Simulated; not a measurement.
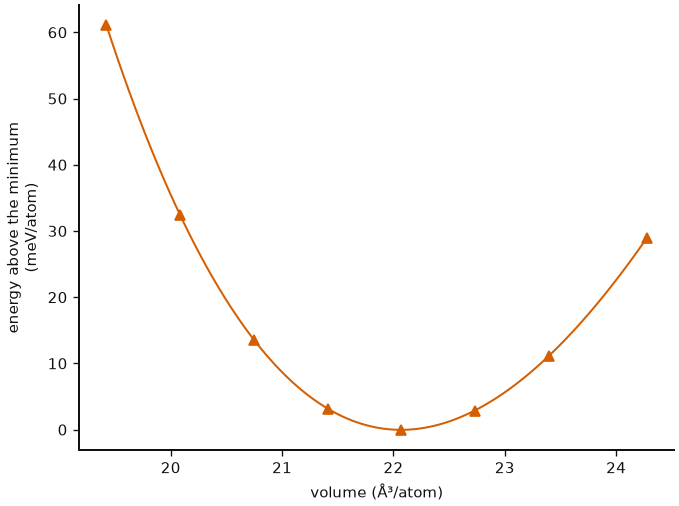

The picture above shows the energy above the minimum against volume for Mg₂Ge, space group Fm-3m (No. 225).

Structure:
```xyz
3
Lattice="0.0000 3.2110 3.2110 3.2110 0.0000 3.2110 3.2110 3.2110 0.0000" Properties=species:S:1:pos:R:3 pbc="T T T"
Mg    1.6055    1.6055    1.6055
Mg    4.8164    4.8164    4.8164
Ge    0.0000    0.0000    0.0000
```

How it was computed, with an electronic-structure code: third-order Birch-Murnaghan fit to density functional energies at scaled volumes of the given relaxed cell, shape and atoms relaxed at each volume (as far as symmetry leaves them free); energies count from the fitted minimum; plane waves with PAW datasets, Γ-centred k mesh. Level: PBE, no spin polarisation.

| setting | value |
| --- | --- |
| wave cutoff | 420 eV |
| k mesh | 10×10×10 |
| occupations | Gaussian |
| smearing width | 0.01 eV |

From this curve and the settings, what does the calculation give for the pressure and gap on the k mesh at the same points?

The pressure falls from 8.26 GPa at volume 19.422 Å³/atom to −3.87 GPa at 24.278 Å³/atom, and changes sign near 22.07 Å³/atom. The gap on the k mesh stays open and runs from 0.041 eV at volume 19.422 Å³/atom to 0.242 eV at 24.278 Å³/atom.

```csv
volume (Å³/atom),pressure (GPa),gap on the k mesh (eV)
19.422,8.26,0.041
20.084,5.68,0.077
20.746,3.49,0.109
21.408,1.60,0.139
22.071,-0.01,0.166
22.733,-1.38,0.191
23.395,-2.56,0.214
24.278,-3.87,0.242
```

Note: a crossing between the sampled k points may be missed.

Wall-clock times with 3 atoms in the input, where recorded: PBE single point (7 runs), 2.6 to 4.8 s each; PBE cell relaxation, 16 s. They ran on one thread of Arm Neoverse V1. Launch command: `dft run input.yaml --threads 1 --pin off --max-ram 2560MiB --backend cpu --events-out ev --progress --plain --runs-dir out`. This isn't a like-for-like benchmark. The hosts were shared, so the times are rough. The program was a development build.
